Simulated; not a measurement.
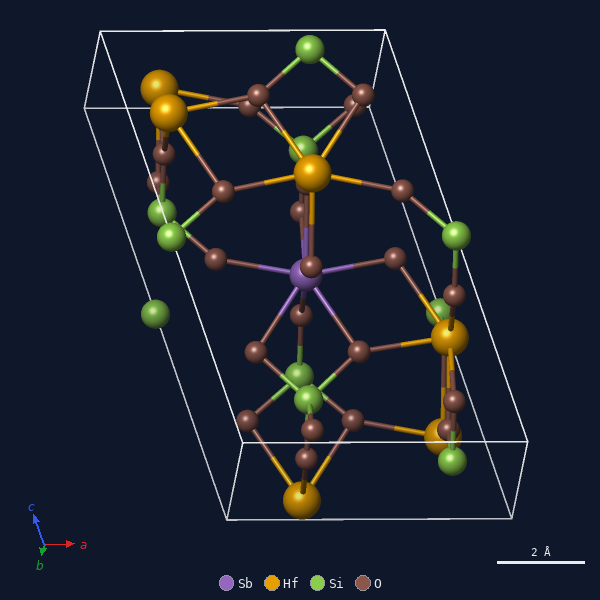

An orthographic ball-and-stick view of the structure, from a general direction. The supercell is outlined; an atom on or near a face, edge or corner is repeated at each equivalent position. The host is HfSiO4, in a cell of 36 sites, and the cell carries a charge of +1.

> Where does the cell differ from the host, and how?

Antimony on a hafnium site (a substitutional impurity). It is bonded to eight O at about 2.1 to 2.2 Å. Some metal-metal contacts may not be counted.

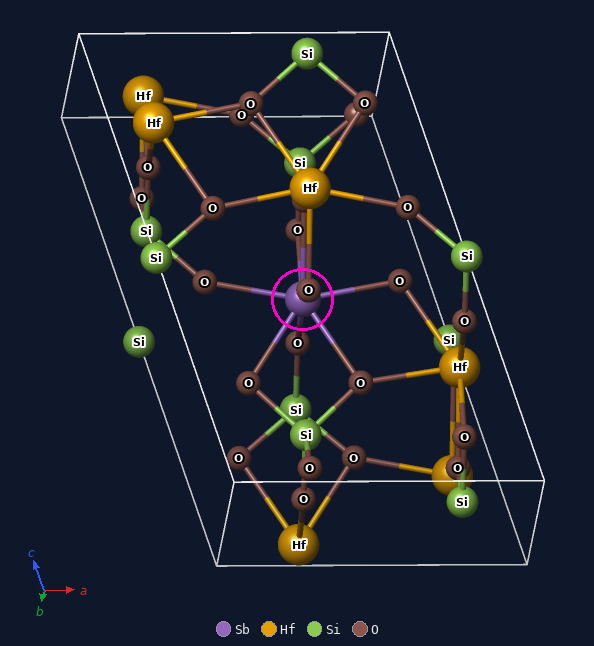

The same cell with a ring at the defect's site.

The atoms were relaxed in the host's cell with DFT PBEsol, scalar-relativistic, plane waves, PAW.

Cost: the PBEsol relaxation behind this (36 atoms in its input) needed 26 s of wall time on 8 threads of Arm Neoverse V1, with a peak memory of 1.6 GiB. The machine was shared with other jobs. The program was a development build.
